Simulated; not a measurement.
**BaTiO$_{3}$: a failed or faulty run and its cure**

System: BaTiO$_{3}$ (5 atoms in the cell).
Method of the first run: DFT PBE, scalar-relativistic, plane waves, PAW, no spin polarisation.

The structure derives from an entry of the Crystallography Open Database. The run did not end well. Text and figures count atoms from 1; the logs count them from 0 in places.

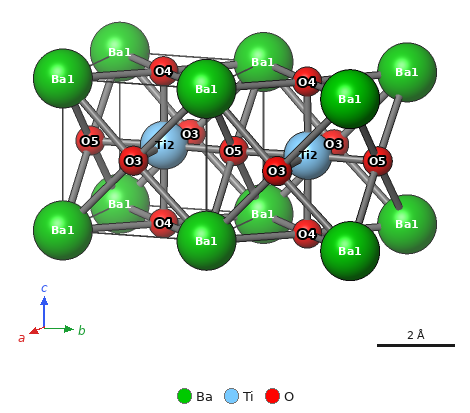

The structure as given in the input (ball-and-stick view of the cell of the calculation, repeated 1 × 2 × 1, seen slightly off an axis; atoms are numbered from 1 in the order of the input).

**Input file, the first run**
```yaml
crystal:
  lattice:
    - [3.9841, 0.0, 0.0]
    - [0.0, 2.83705, 2.8458]
    - [0.0, -2.83705, 2.8458]
  atoms:
    - { symbol: Ba, position: [0.0, 0.0, 0.0] }
    - { symbol: Ti, position: [0.5, 0.5079, 0.5079] }
    - { symbol: O, position: [0.0, 0.4921, 0.4921] }
    - { symbol: O, position: [0.5, 0.50251, 0.99371] }
    - { symbol: O, position: [0.5, 0.99371, 0.50251] }
basis:
  ecutwfc: 420
kpoints:
  mp_grid: { grid: [8, 8, 8] }
hamiltonian:
  xc: pbe
scf:
  occupations: { method: gaussian, width: 0.02 }
  max_iter: 2
  convergence: { accept_max_iter: true }
  initial_density: { chi_scale: 0, normalization: atom }
output:
  forces: true
  stress: true
  eigenvalues: true
```

Command:
```bash
dft run input.yaml --threads 1 --pin off --max-ram 2560MiB --backend cpu --events-out ev --progress --plain --runs-dir out
```

Hardware: 1 thread of Intel Xeon @ 2.50GHz (Skylake/Cascade Lake), 189 GiB of memory available, shared host.

**Output, shortened to warnings, some set-up lines, iterations and results (the first run)**
```
Warning: output.stress: scf.convergence.accept_max_iter lets an SCF close with its threshold on dr2 unmet. What such a close leaves in the stress no threshold then bounds, and a free energy that looks settled does not show it. To mend it, remove scf.convergence.accept_max_iter
Basis set: ecut = 420 eV, 1249 PW (Γ), exchange–correlation on 54×54×54 points (8 copies of the dense FFT grid, shifted against one another)
Symmetry: 4 space group operations
k-points: 105 of 512 (time reversal used)
Initial density: superposition of atomic densities (neutral atoms: chi_scale 0, normalization atom)
[...]
SCF iter   1: F=—  HF=-10165.958513 eV  |F-HF|=—  |Δ(HF+E_count)|=         —  Δρ=1.88e-1  dr2=2.54e1  ethr=3.10e-3  ⟨swp⟩=5.4  Hψ=27091  notcnv=0
SCF iter   2: F=-10155.188050 eV  HF=-10160.432593 eV  |F-HF|=5.24e0  |Δ(HF+E_count)|=    5.53e0  Δρ=1.10e-1  dr2=5.78e0  ethr=3.10e-3  ⟨swp⟩=7.8  Hψ=29386  notcnv=0
SCF 1 stopped at its iteration budget after 2 iterations (unconverged): F = -10155.188050 eV  dr2 = 5.78e0
SCF stopped at the declared iteration budget after 2 iterations (unconverged)
Free energy (F): -10155.188050 eV
Harris-Foulkes:  -10160.432593 eV  (|F-HF|=5.24e0)
Internal energy: -10155.188050 eV  (E = F + TS)
E sigma→0 (E₀):  -10155.188050 eV
Fermi energy:    11.005575 eV
--- Per-component energies (eV) ---
  E_band       = -142.858394
  E_kinetic    = 958.372477
  E_local      = -2104.950423  (includes V_loc(G=0)·N_el)
  E_nonlocal   = 202.303074
  E_hartree    = 837.809254
  E_xc         = -487.428148
  E_vxc        = -541.139784  (∫ρ·V_xc dr)
  E_paw        = -6744.793735  (= ΣΔE_a)
  E_vpaw       = -309.482420  (= ΣTr[D̂ρ^β])
  E_aug_tail   = 0.006630  (compensation charges beyond the density's cutoff)
  E_ewald      = -2816.507178
  E_smearing   = -0.000000  (= −TS)
  E_closure    = -0.000000  (closes the sum)
  Σ components = -10155.188050   (vs F -10155.188050, Δ=0.00e0)
--- Forces (eV/Å), atoms counted from 1 ---
  atom   1  Ba    -0.00000000     0.00000000    -0.02624813
  atom   2  Ti    -0.00000000     0.00000000     0.73418955
  atom   3  O     -0.00000000     0.00000000     0.08182704
  atom   4  O     -0.00000000     0.35243585    -0.56115856
  atom   5  O      0.00000000    -0.35243585    -0.56115856
  max |Σ_I F_I| component: 3.33e-1 eV/Å
--- Stress (GPa, compression-positive) ---
        6.813275       0.000000       0.000000
        0.000000       5.921484      -0.000000
        0.000000      -0.000000       5.178932
  P = ⅓ Tr σ = 5.9712 GPa (59.712 kbar)
settings of this run that can trade accuracy for cost: scf.convergence.accept_max_iter: true. Do not mix this run's numbers with those of runs without the same settings; the input reference describes each key
```

> What should be changed in this input?

The run did not converge. Its last values are not results.

A run of the same system that converges differs from this input as follows (lines with − go, lines with + come):
```diff
-  max_iter: 2
-  convergence: { accept_max_iter: true }
-  initial_density: { chi_scale: 0, normalization: atom }
+  populations: true
```

**Output, shortened to warnings, some set-up lines, iterations and results (the second run)**
```
Basis set: ecut = 420 eV, 1249 PW (Γ), exchange–correlation on 54×54×54 points (8 copies of the dense FFT grid, shifted against one another)
Symmetry: 4 space group operations
k-points: 105 of 512 (time reversal used)
Initial density: superposition of atomic densities (neutral atoms: chi_scale 0, normalization atom), corrected by the library's trained network
[...]
SCF iter   1: F=—  HF=-10159.567881 eV  |F-HF|=—  |Δ(HF+E_count)|=         —  Δρ=1.60e-3  dr2=9.29e-4  ethr=1.77e-3  ⟨swp⟩=6.3  Hψ=13232  notcnv=0
SCF iter   2: F=—  HF=-10159.568155 eV  |F-HF|=—  |Δ(HF+E_count)|=   2.74e-4  Δρ=7.75e-4  dr2=2.35e-4  ethr=2.32e-6  ⟨swp⟩=2.0  Hψ=5630  notcnv=0  defer=22
SCF iter   3: F=—  HF=-10159.568284 eV  |F-HF|=—  |Δ(HF+E_count)|=   1.29e-4  Δρ=1.09e-4  dr2=1.32e-5  ethr=5.87e-7  ⟨swp⟩=2.9  Hψ=4222  notcnv=0  defer=22
SCF iter   4: F=—  HF=-10159.567610 eV  |F-HF|=—  |Δ(HF+E_count)|=   6.73e-4  Δρ=5.71e-5  dr2=2.53e-6  ethr=3.31e-8  ⟨swp⟩=2.0  Hψ=4513  notcnv=0  defer=22
SCF iter   5: F=—  HF=-10159.567610 eV  |F-HF|=—  |Δ(HF+E_count)|=   1.34e-7  Δρ=1.91e-5  dr2=1.39e-7  ethr=6.32e-9  ⟨swp⟩=2.6  Hψ=4530  notcnv=0  defer=22
SCF iter   6: F=-10159.567610 eV  HF=-10159.567610 eV  |F-HF|=5.46e-10  |Δ(HF+E_count)|=   1.45e-8  Δρ=4.56e-6  dr2=7.16e-9  ethr=2.50e-10  ⟨swp⟩=8.3  Hψ=12072  notcnv=0
SCF 1 converged in 6 iterations: F = -10159.567610 eV  dr2 = 7.16e-9
SCF converged after 6 iterations
Free energy (F): -10159.567610 eV
Harris-Foulkes:  -10159.567610 eV  (|F-HF|=5.46e-10)
Internal energy: -10159.567610 eV  (E = F + TS)
E sigma→0 (E₀):  -10159.567610 eV
Fermi energy:    11.186846 eV
--- Per-component energies (eV) ---
  E_band       = -141.909118
  E_kinetic    = 969.821203
  E_local      = -2100.615420  (includes V_loc(G=0)·N_el)
  E_nonlocal   = 203.468676
  E_hartree    = 820.180619
  E_xc         = -491.472678
  E_vxc        = -546.146357  (∫ρ·V_xc dr)
  E_paw        = -6744.450242  (= ΣΔE_a)
  E_vpaw       = -308.806925  (= ΣTr[D̂ρ^β])
  E_aug_tail   = 0.007408  (compensation charges beyond the density's cutoff)
  E_ewald      = -2816.507178
  E_smearing   = -0.000000  (= −TS)
  E_closure    = 0.000000  (closes the sum)
  Σ components = -10159.567610   (vs F -10159.567610, Δ=0.00e0)
--- Forces (eV/Å), atoms counted from 1 ---
  atom   1  Ba    -0.00000000     0.00000000     0.08853128
  atom   2  Ti    -0.00000000     0.00000000     0.20108982
  atom   3  O     -0.00000000     0.00000000     0.09003062
  atom   4  O     -0.00000000     0.01256639    -0.18982664
  atom   5  O     -0.00000000    -0.01256639    -0.18982664
  max |Σ_I F_I| component: 1.55e-6 eV/Å
--- Stress (GPa, compression-positive) ---
        2.600596       0.000000       0.000000
        0.000000       1.934987      -0.000000
        0.000000      -0.000000       1.229106
  P = ⅓ Tr σ = 1.9216 GPa (19.216 kbar)
--- Löwdin populations: 5 sites ---
  site symbol       q [e]
     0     Ba      8.2274
     1     Ti     10.7839
     2      O      6.8728
     3      O      6.8797
     4      O      6.8797
  spilling = 0.008914 (of n_electrons = 40.000000)
```

**The two runs side by side**

| quantity | the first run | the second run |
| --- | --- | --- |
| outcome | not converged | converged |
| free energy per atom (eV) | – | −2031.9135 |
| gap on the mesh (eV) | – | 1.86 |
| pressure (GPa) | – | 1.92 |
| volume per atom (Å³) | – | 12.87 |
| largest force (eV/Å) | – | 0.201 |
| SCF iterations | – | 6 |
| irreducible k-points | – | 105 |
| plane waves at Γ | – | 1249 |
| wall time (shared host) | 31 s | 35 s |
